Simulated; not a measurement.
System: KZnF₃, space group Pm-3m (No. 221).

Starting cell:
```xyz
5
Lattice="4.0500 0.0000 0.0000 0.0000 4.0500 0.0000 0.0000 0.0000 4.0500" Properties=species:S:1:pos:R:3 pbc="T T T"
K     0.0000    0.0000    0.0000
Zn    2.0250    2.0250    2.0250
F     2.0250    2.0250    0.0000
F     0.0000    2.0250    2.0250
F     2.0250    0.0000    2.0250
```

Computed with an electronic-structure code: volume and cell lengths of one structure relaxed by several density functionals; plane waves with PAW datasets, Γ-centred k mesh. All runs: no spin polarisation.

```tsv
setting	value
occupations	Gaussian
smearing width	0.02 eV
```

The space group named is that of the starting cell.

Describe the result: the volume by functional. The cases: LDA; PBE; PBE+D3(BJ).

LDA gives 12.55 Å³/atom, PBE+D3(BJ) 13.74 Å³/atom and PBE 14.06 Å³/atom.

```csv
functional,volume (Å³/atom),gap on the k mesh (eV)
LDA,12.55,3.792
PBE,14.06,3.713
PBE+D3(BJ),13.74,3.773
```

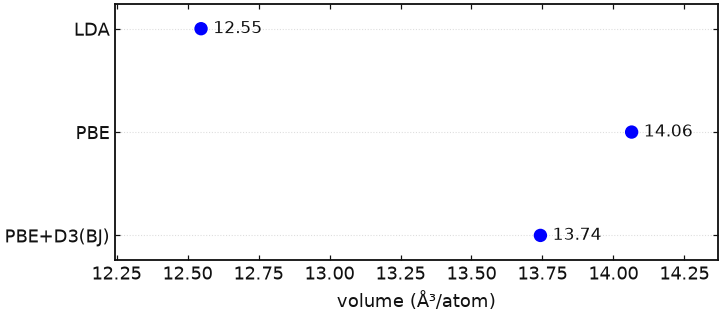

Wall time of the runs with 5 atoms in the input, where recorded: PBE+D3(BJ) cell relaxation, 13 s; LDA cell relaxation, 14 s; PBE cell relaxation, 17 s. They ran on one thread of Arm Neoverse V2. This isn't a like-for-like benchmark. The hosts were shared, so the times are rough. The program was a development build.
